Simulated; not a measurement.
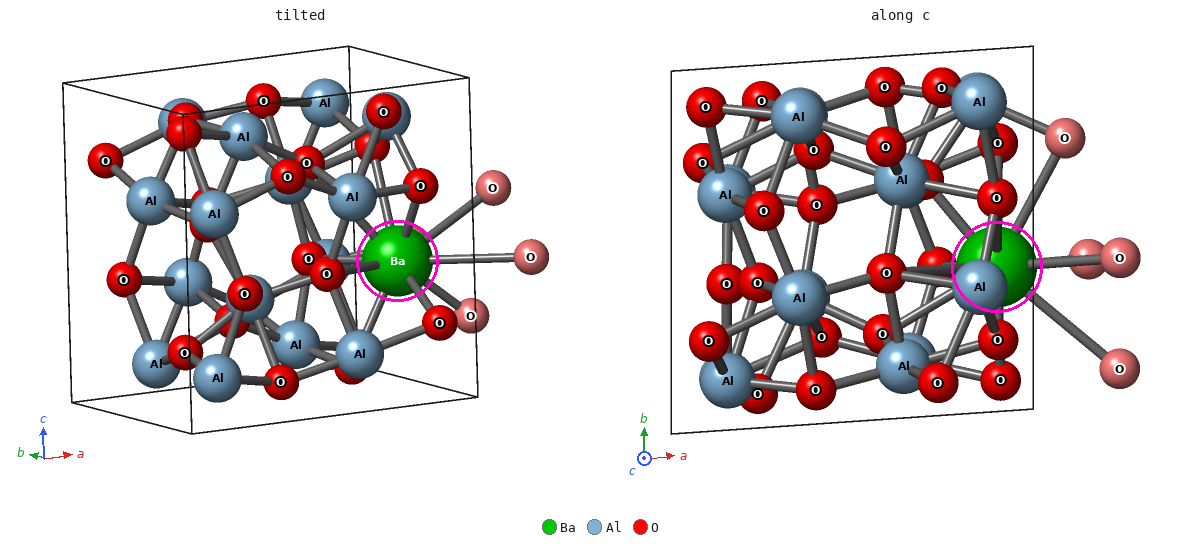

The image is a ball-and-stick drawing of a crystal, viewed slightly off an axis and along the c axis. The lines enclose the simulation cell; boundary atoms appear with their images. The neighbours of the ringed atom that lie outside the box are added in fainter colours.

Cell parameters: a = 7.015 Å, b = 7.015 Å, c = 7.015 Å, α = 85.77°, β = 85.77°, γ = 85.77°.

The bonds drawn are Al–O up to 2.31 Å, Ba–O up to 3.65 Å (cut-off distances).

The composition is BaAl15O24.

### Which crystal system and lattice type is this?

Rhombohedral (trigonal R) lattice; the crystal system is trigonal.

### To which atoms is each Al bonded?

Six O at about 1.8 to 2.1 Å. Not all metal-metal contacts are counted.

### What is the topology of the bonding, in broad terms?

The bonds build a three-dimensional framework.

Starting structure: a structure listed in the Materials Project, repeated into a supercell with a point defect put in. The atoms were relaxed in a fixed cell with DFT PBEsol, scalar-relativistic, plane waves, PAW.

Run time: the PBEsol relaxation behind this (40 atoms in its input) needed 88 s of wall time on 8 threads of Intel Xeon at 2.5 GHz (Skylake/Cascade Lake), with a peak memory of 1.3 GiB. The host was shared, and the program was a development build.
